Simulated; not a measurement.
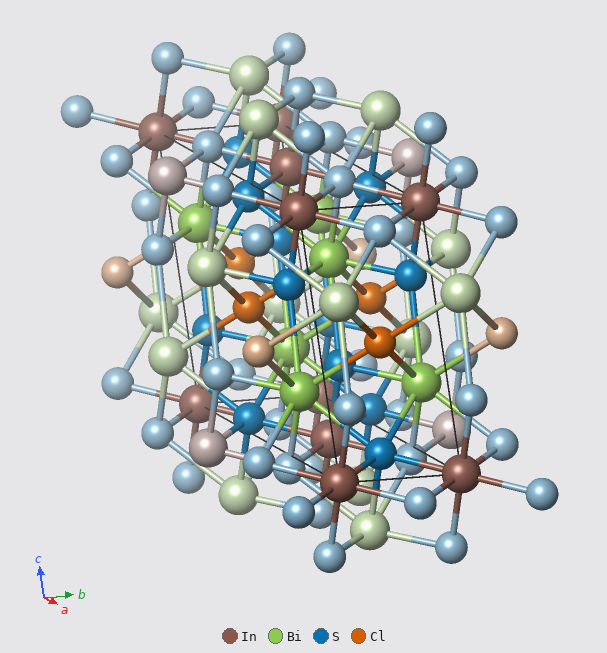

Ball-and-stick representation of a periodic structure, projected slightly off an axis. The conventional unit cell is drawn as a box. Neighbours across the faces are drawn wherever a bond reaches them, in fainter colours.

InBi2S4Cl, space group C2/m (No. 12), a = 12.381 Å, b = 3.907 Å, c = 8.469 Å, α = 90.00°, β = 114.99°, γ = 90.00°. Origin of the cell: a structure listed in the Materials Project. Earlier steps of the study, as a rule a relaxation of our own, may have changed the cell and positions, so they can lie some per cent off the listed ones. The program was used for an electronic-structure calculation on it.

This one geometry was computed with an electronic-structure code (DFT, plane waves, PAW) at five levels of theory: PBE, PBE0, r2SCAN, PBE with spin-orbit coupling and HSE06.

Question: Which level gives the highest pressure at this volume, and what does that say about its equilibrium volume?

Answer: Highest: PBE (2.5 GPa) and PBE with spin-orbit coupling (2.8 GPa), which points to the largest equilibrium volume. Lowest, with the smallest volume: PBE0 (0.1 GPa) and HSE06 (0.2 GPa). Levels within 0.5 GPa of each other can't be told apart.

Question: How does the band gap change with the level of theory?

Answer: PBE with spin-orbit coupling: a gap of 1.40 eV, indirect; PBE: a gap of 1.66 eV, indirect; r2SCAN: a gap of 1.95 eV, indirect; HSE06: a gap of 2.34 eV, indirect; PBE0: a gap of 2.99 eV, indirect.

Question: Collect the results in a table.

Answer:
| level | cutoff (eV) | k-mesh of the run's cell | gap (eV) | pressure (GPa) |
| --- | --- | --- | --- | --- |
| PBE | 420 | 8×8×4 | 1.66 | 2.5 |
| PBE0 | 420 | 4×4×2 | 2.99 | 0.1 |
| r2SCAN | 500 | 8×8×4 | 1.95 | 1.0 |
| PBE with spin-orbit coupling | 420 | 8×8×4 | 1.40 | 2.8 |
| HSE06 | 420 | 4×4×2 | 2.34 | 0.2 |

Gaps are taken on the k-mesh, the band path or extra points of each run.

Run times: 5 timed runs behind this (inputs of 8 atoms) took 21 s to 3.1 min of wall time each (median 2.5 min), on 4 threads of Arm Neoverse V1. For example: PBE band structure, 21 s; r2SCAN single point, 37 s; PBE0 single point, 2.9 min; HSE06 single point, 3.1 min. Launch command: `dft run input.yaml --threads 4 --pin off --max-ram 5529MiB --backend cpu --events-out ev --progress --plain --runs-dir out`. This isn't a like-for-like benchmark. The hosts were shared, and the program was a development build.
